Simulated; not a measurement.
## Geometry relaxation of Mo12HS24 (part 4 of 4)

Mo12HS24 (defect cell, 37 atoms in the cell); DFT PBE+D3(BJ), scalar-relativistic, plane waves, PAW, spin-polarised; cutoff 420 eV, 2×2×2 k-mesh, Gaussian smearing of 0.01 eV, collinear spins. The structure derives from a Materials Project entry. It belongs to a series of runs on one base structure; here: H interstitial, charge +0, atoms relaxed at the host's cell.

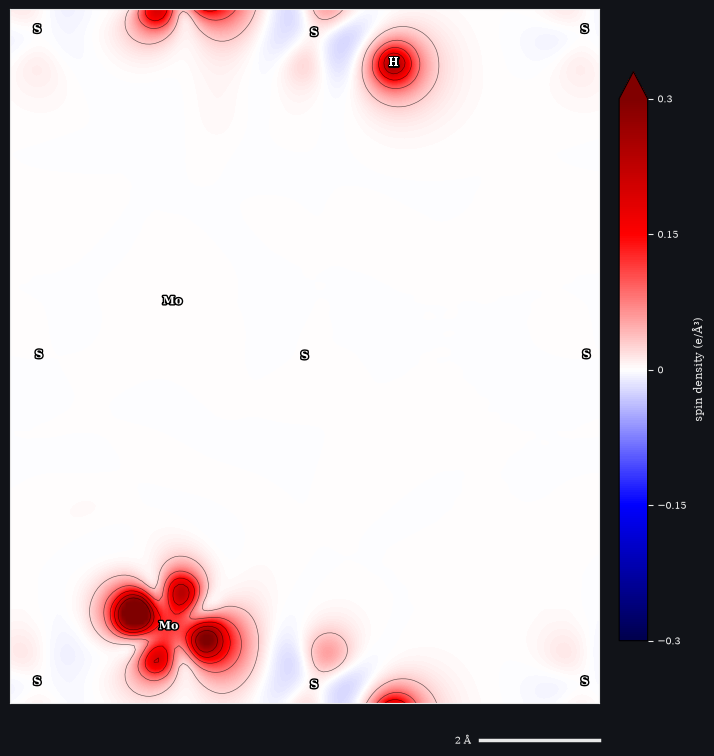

Fig. 1: Magnetisation density (up minus down) on the (110) plane of the calculation cell. The section cuts through Mo, S and H sites. The largest spin moments sit on Mo: +0.4 μB in one cell of 37 atoms. The cell of the calculation (37 atoms) carries 1.0 μB net.

## Key numbers

- outcome: converged
- electrons treated: 313
- free energy: −81181.8025 eV
- Fermi energy: 10.357 eV
- gap on the k-point mesh: 0.26 eV
- net moment of the cell: 1.00 μB
- integrated absolute moment: 1.20 μB
- final volume: 685.26 Å³
- largest force (length of the vector) at the end: 0.023 eV/Å
- hardware: 4 threads of Arm Neoverse V1, 24 GiB of memory available, shared host
- wall time: 25 min (CPU time 1.6 h)
- peak memory: 3 GiB
